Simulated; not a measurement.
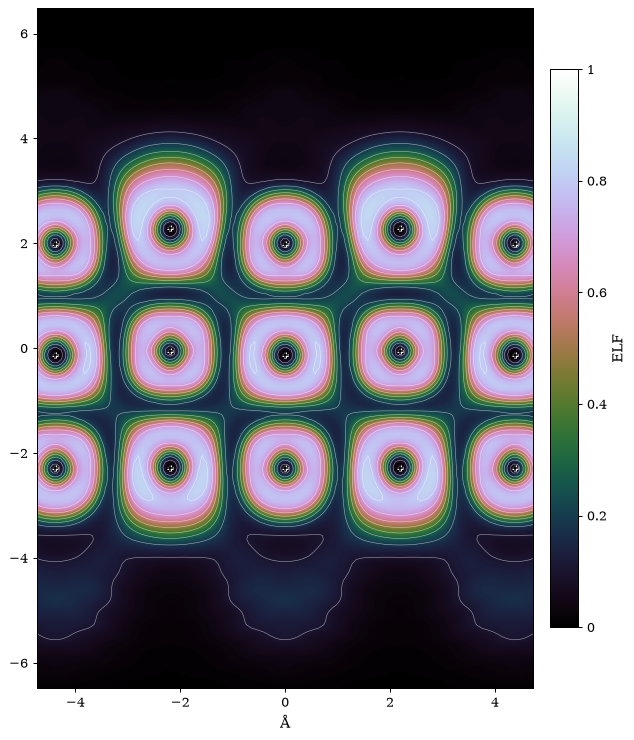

The electron localisation function on a plane through atoms (crosses mark nuclei in the plane).

Method: DFT PBE+D3(BJ), scalar-relativistic, plane waves, PAW.

Candidates:
A. W (slab), a = 6.32 Å, b = 6.32 Å, c = 23.32 Å, α = 90.00°, β = 90.00°, γ = 90.00°. Relaxed with some atoms held in place (force components of up to 1.3 eV/Å remain on those).
B. NbN (slab), a = 6.20 Å, b = 6.20 Å, c = 20.38 Å, α = 90.00°, β = 90.00°, γ = 90.00°. Relaxed with some atoms held in place (force components of up to 1.2 eV/Å remain on those).

**Which candidate gave the map?**

Candidate B: NbN on the (11̄0) plane of the calculation cell, a cut from vacuum to vacuum, which holds Nb and N. Nb–N (2.13 Å): the ELF peaks at about 0.80 in the valence shell of N, 0.6 Å from its nucleus, and drops to about 0.20 between the two atoms (no shared electron pair shows on this line). Nb–Nb (3.00 Å): the ELF is about 0.25 at the midpoint; no localised pair shows between them.

Of two timed runs behind this (PBE+D3(BJ) relaxation; inputs of 20 to 24 atoms), the shorter took 42 s of wall time and the longer 3.2 min, on 4 threads of Arm Neoverse V2 or Intel Xeon Platinum 8223CL (Skylake/Cascade Lake). The hosts were shared, and the program was a development build.
